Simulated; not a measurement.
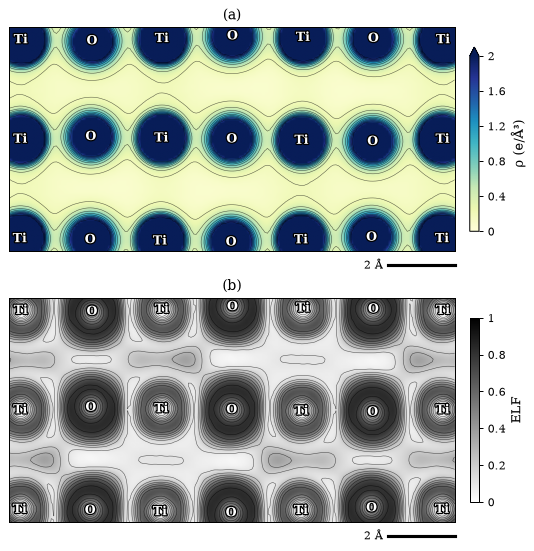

*TiO. (a) valence charge density (pseudo); (b) ELF on the (111) plane of the conventional cell.*

Space group C2/m; changed on purpose from its base cell (volume × 1.06, shape and atoms relaxed); computed pressure about −10 GPa in this cell; computed without spin polarisation.

Computed with an electronic-structure code, DFT PBE, scalar-relativistic, plane waves, PAW.

The density is the valence pseudo-density of a PAW calculation; it isn't the true density close to the nuclei.

What do the fields say about this system?

Answer.
- The plane passes through Ti and O nuclei.
- Ti–O (2.10 Å): the density is about 0.46 e/Å³ at the midpoint; the ELF peaks at about 0.80 in the valence shell of O, 0.6 Å from its nucleus, and is about 0.15 at the midpoint: no localised pair shows between them.
- Ti–O (2.12 Å): ρ at the midpoint is about 0.44 e/Å³; the ELF peaks at about 0.85 in the valence shell of O, 0.6 Å from its nucleus, and is about 0.15 at the midpoint (no shared electron pair shows on this line).
- Ti–Ti (2.98 Å): ρ is about 0.19 e/Å³ halfway; the ELF is about 0.30 at the midpoint (no localised pair shows between them).
- Between the atoms the lowest density in this plane is 0.07 e/Å³.
- The features right at Ti lie inside the PAW spheres, where the map follows smoothed inner orbitals and isn't to be read closely.

Timing: the PBE fixed-volume relaxation behind this (10 atoms in its input) took 2 min of wall time on 2 threads of Intel Xeon Platinum 8488C (Sapphire Rapids), with a peak memory of 1.1 GiB. Command: `dft run input.yaml --threads 2 --pin off --max-ram 5120MiB --backend cpu --events-out ev --progress --plain --runs-dir out`. The host was shared, and the program was a development build.
